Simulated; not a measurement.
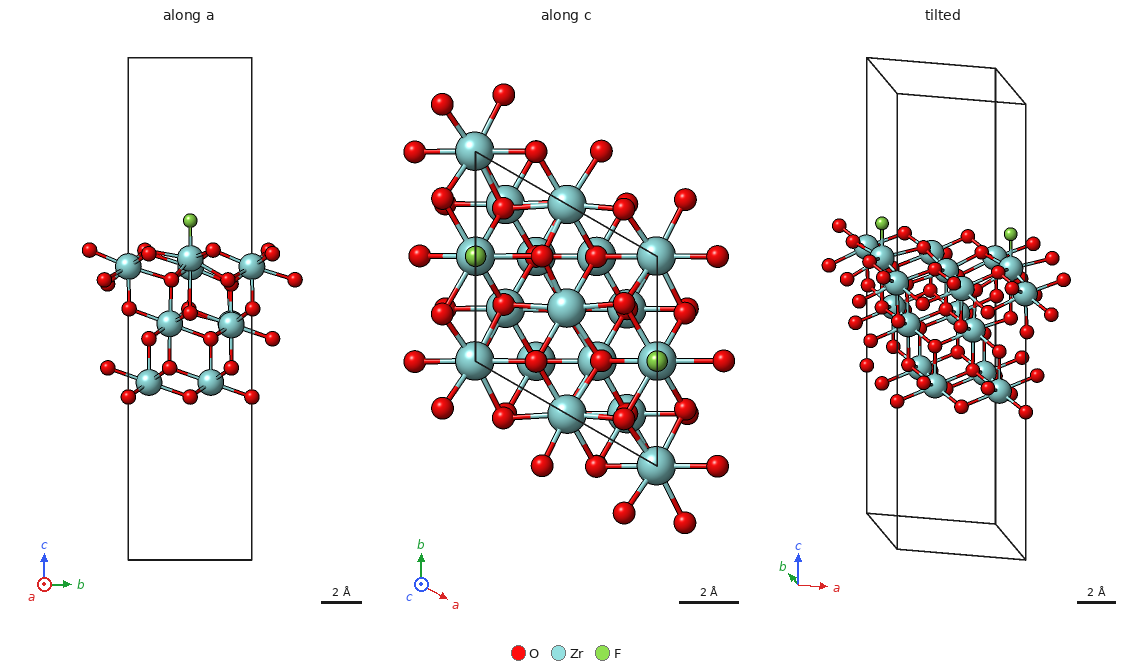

Ball-and-stick drawing of the structure, looking along the a axis, along the c axis and slightly off an axis. Atoms at the boundary of the simulation cell (the box) are drawn once for each face, edge or corner they touch. A few atoms beyond the faces are included. Cell: a = 7.195 Å, b = 7.195 Å, c = 25.343 Å, α = 90.00°, β = 90.00°, γ = 120.00°.

Describe the crystal.

The formula is Zr12O24F. Counting shared atoms by their share gives 12 Zr, 24 O, 1 F, or 37 atoms.

The initial geometry was a structure based on an entry of the Crystallography Open Database, from which, or from its relaxed cell, a slab was cut and an adsorbate added. The atoms were relaxed in a fixed cell with the program, DFT PBE+D3(BJ), scalar-relativistic, plane waves, PAW, but for 16 held in place.

Some atoms or directions were held in place while the rest relaxed, and force components of up to 1.3 eV/Å remain.

The PBE+D3(BJ) relaxation behind this (37 atoms in its input) took 3.9 min (wall time) on 8 threads of Intel Xeon Platinum 8559C (Emerald Rapids), with a peak memory of 6.4 GiB. The host was shared, and the program was a development build.
